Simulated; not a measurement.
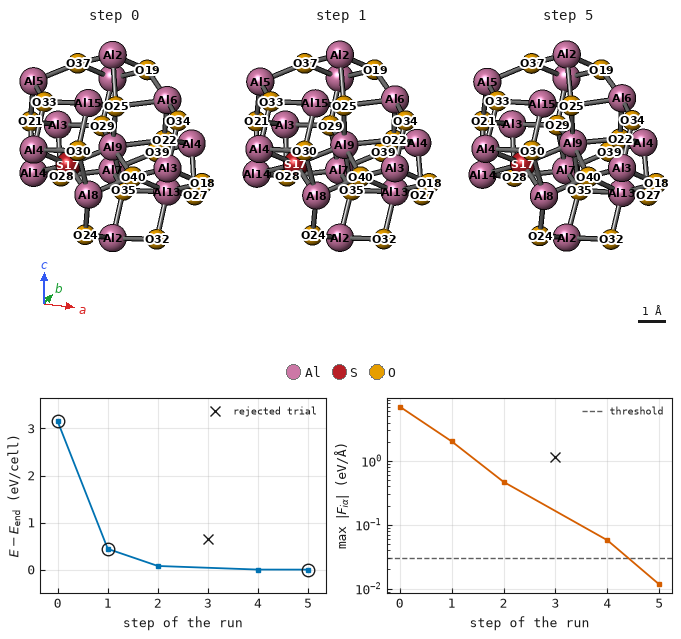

Frames of a relaxation of a defect cell of composition Al16SO23, marked on the history of the run. Style: ball-and-stick. Shown: the atoms within 4.2 Å of the atom that moves most (axes of the conventional cell (2 times the calculation's cell) (origin shifted)), slightly off an axis. Lengths and directions refer to the drawn axes.

Method: DFT PBE, scalar-relativistic, plane waves, PAW. Settings: plane-wave cutoff 420 eV; k-point mesh 2 × 2 × 2; occupations gaussian; smearing width 0.02 eV; mesh shifted by (0.5, 0.5, 0.5); no spin polarisation; atoms relaxed in a fixed cell; force threshold 0.03 eV/Å; at most 40 steps.

**What happens along the run?**

Over 4 accepted moves (5 points after the start) the energy falls by 3.149 eV per cell of the calculation. Largest force component: 7.1 eV/Å at the start, 0.012 eV/Å at the end. The line search rejected the trial step at point 3 of the run, counted from 0. The largest moves, 0.28 Å, are those of Al atoms. Largest moves by element: Al 0.28 Å, S 0.12 Å, O 0.10 Å. The lattice vectors keep their values. Some distances before and after: Al–S 1.874 → 2.094 Å, Al–O 1.991 → 1.796 Å, Al–S 1.991 → 2.177 Å, Al–O 1.991 → 2.084 Å. Among the angles between lasting bonds that change: O–Al–O 90.8° → 100.2°, S–Al–O 101.2° → 92.1°, Al–O–Al 93.6° → 101.4°. From step 0 to 1: Al atoms move most (0.19 Å), energy −2.709 eV per cell of the calculation. From step 1 to 5: Al atoms move most (0.09 Å), energy −0.441 eV per cell of the calculation.

```csv
step,"E − E(0), meV/atom","largest force component, eV/Å",note
0,0.00,7.0914,
1,-67.71,2.0257,
2,-76.80,0.4696,
3,-62.44,1.1373,rejected
4,-78.71,0.0572,
5,-78.74,0.0116,
```

Limits of the set-up: the periodic images lie only 7.1 Å apart, so the values are limited by the cell's size.

Cost: the PBE relaxation behind this (40 atoms in its input) took 25 s of wall time on 8 threads of Arm Neoverse V2, with a peak memory of 0.98 GiB. The command was `dft run input.yaml --threads 8 --pin off --max-ram 16384MiB --backend cpu --events-out ev --progress --plain --runs-dir out`. The host was shared, and the program was a development build.
